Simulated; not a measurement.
System: Al₂O₃, space group P-6m2 (No. 187).

Input file:
```
crystal:
  lattice:
    - [2.8843249483, 0.0, 0.0]
    - [-1.4421624742, 2.497898678, 0.0]
    - [0.0, 0.0, 9.33675446]
  atoms:
    - { symbol: Al, position: [0.0, 0.0, 0.85000767] }
    - { symbol: Al, position: [0.0, 0.0, 0.14999233] }
    - { symbol: O, position: [0.3333333333, 0.6666666667, 0.77768308] }
    - { symbol: O, position: [0.6666666667, 0.3333333333, 0.0] }
    - { symbol: O, position: [0.3333333333, 0.6666666667, 0.22231692] }
hamiltonian:
  xc: pbe
  pseudopotentials: { kind: paw }
kpoints:
  mp_grid: { grid: [10, 10, 4] }
scf:
  occupations: { method: fixed }
phonons:
  method: dfpt
  dielectric: true
  rigid_motions: translations
```

Command:
```bash
dft run input.yaml --threads 2 --pin off --max-ram 5632MiB --backend cpu --events-out ev --progress --plain --runs-dir out
```

Computed with an electronic-structure code: Born effective charges by linear response at the zone centre, in units of the proton charge, Cartesian axes of the given cell; plane-wave DFT, no spin polarisation. Level: PBE.

- k mesh: 10×10×4
- occupations: fixed
- potentials: built-in PAW
- wave cutoff: 420 eV
- density cutoff: 1680 eV
- program settings: xc grid level 2, xc grid task dfpt_response

Describe the result: the mean Born effective charge of each atom. The cases: Al 1; Al 2; O 1; O 2; O 3.

Al 1 and Al 2 share the largest size, 2.54 e, and the charges add up to 0.00 e. Al 1 and Al 2 are equally anisotropic; for Al 1: its diagonal components run from 1.52 to 3.05 e. The Born charge xx, in e, is 3.050 for Al 1, 3.050 for Al 2, −1.925 for O 1, −2.249 for O 2 and −1.925 for O 3. The Born charge zz, in e, is 1.524 for Al 1, 1.524 for Al 2, −0.914 for O 1, −1.220 for O 2 and −0.914 for O 3.

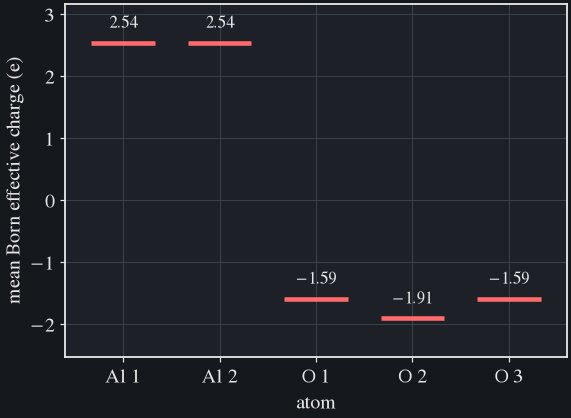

Caveats: imaginary modes.
